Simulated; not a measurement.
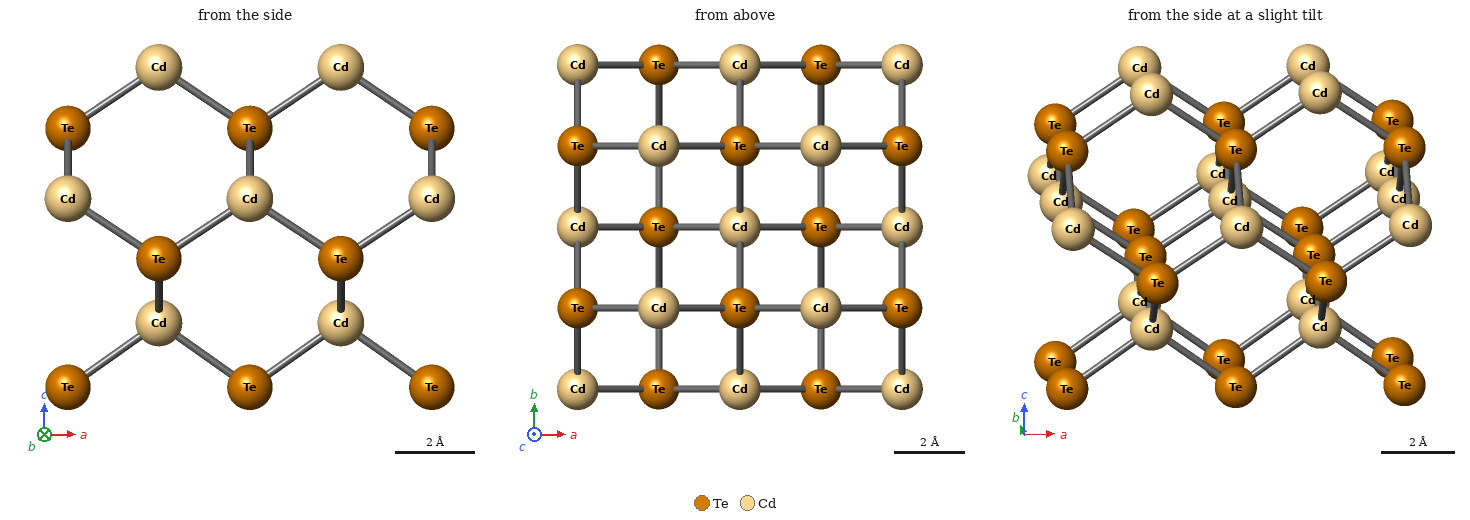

A ball-and-stick picture of a periodic slab, seen from the side, from above and from the side at a slight tilt. The surface normal points up in side views; the vacuum is left out. 2×2 cells are drawn in the plane, with atoms at the edges repeated.

The cell holds 3 Cd, 3 Te. The slab was cut from bulk CdTe (F-43m).

Are the two faces alike, and what ends them?

The top face ends in Cd, the bottom face in Te. The faces differ, so the slab can carry a dipole.

How far apart are the outermost atoms along the normal?

About 8 Å from the lowest to the highest atom.

Name the atomic layers in order from the top face down.

Six planes: Cd / Te / Cd / Te / Cd / Te.

On which plane does the slab lie?

(1 0 0).

Source of the structure: a structure as deposited in the Crystallography Open Database, from which, or from its relaxed cell, a slab was cut. The atoms were relaxed in a fixed cell with the program, DFT r2SCAN, scalar-relativistic, plane waves, PAW, but for three held in place.

Some atoms were held in place while the others relaxed, and force components of up to 0.8 eV/Å remain on the held ones.

Cost: a run of the r2SCAN relaxation behind this (6 atoms in its input) took 2.8 min of wall time on 4 threads of Arm Neoverse V1, with a peak memory of 2.4 GiB. Launch command: `dft run input.yaml --threads 4 --pin off --max-ram 10240MiB --backend cpu --events-out ev --progress --plain --runs-dir out`. The host was shared, so the time is rough. The program was a development build.
